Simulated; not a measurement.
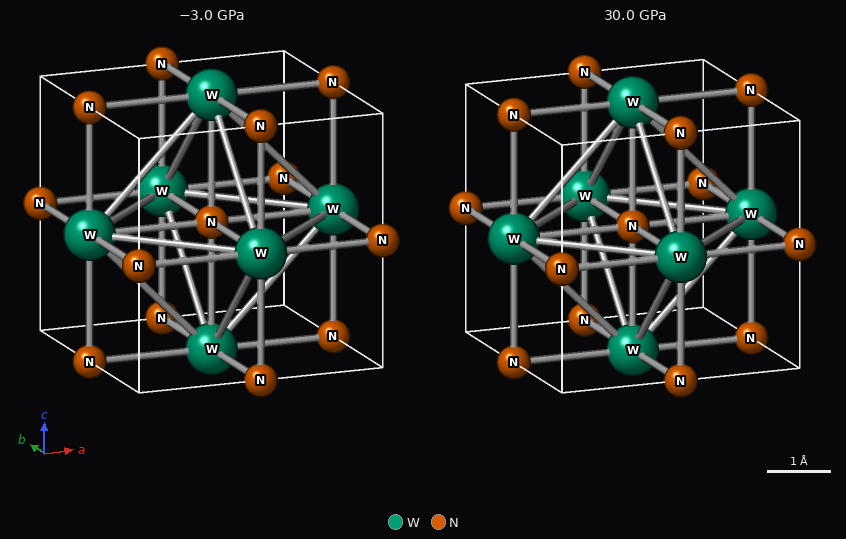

A crystal of W$_{3}$N$_{4}$ (set up in Pm-3m), relaxed (cell and atoms) at several target pressures. The picture shows the first and the last member. Style: ball-and-stick. Shown: the cell of the calculation, slightly off an axis.

Computed with an electronic-structure code: DFT PBEsol, scalar-relativistic, plane waves, PAW. (plane-wave cutoff 420 eV; k-point mesh 8 × 8 × 8; occupations gaussian; smearing width 0.1 eV; no spin polarisation; cell and atoms relaxed; force threshold 0.008 eV/Å)

| pressure (GPa) | volume (Å³/atom) | a (Å) |
| --- | --- | --- |
| −3.0 | 10.518 | 4.191 |
| 0.0 | 10.433 | 4.180 |
| 3.0 | 10.349 | 4.169 |
| 8.0 | ? | ? |
| 15.0 | 10.055 | 4.129 |
| 30.0 | 9.737 | 4.085 |

### Fill in the missing row.

Murnaghan's form V = V₀(1 + B′P/B₀)^(−1/B′), with V₀ = 10.433 Å³ from the row at zero pressure, fits the other rows with B₀ = 375 GPa and B′ = 4.18 (largest miss 0.002 Å³). At 8.0 GPa it gives 10.433 × (1 + 4.18 × 8.0/375)^(−1/4.18) = 10.222 Å³ per atom. The calculation gives 10.222 Å³/atom (a = 4.152 Å). The estimate is right to the digits shown. From the first member to the last: W–W 2.964 → 2.888 Å, N–W 2.096 → 2.042 Å.

The whole series:

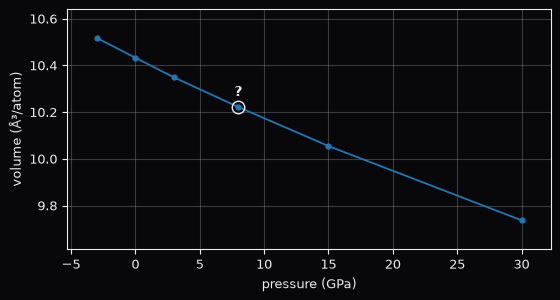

Whether another phase lies lower wasn't checked.

Run times: 6 of the runs behind this (inputs of 7 atoms) took 9.3 to 24 s of wall time each (median 12 s), on 2 threads of Arm Neoverse V1 or Intel Xeon Platinum 8375C (Ice Lake). For example: PBEsol cell relaxation, 14 s. The hosts were shared with other jobs. The program was a development build.
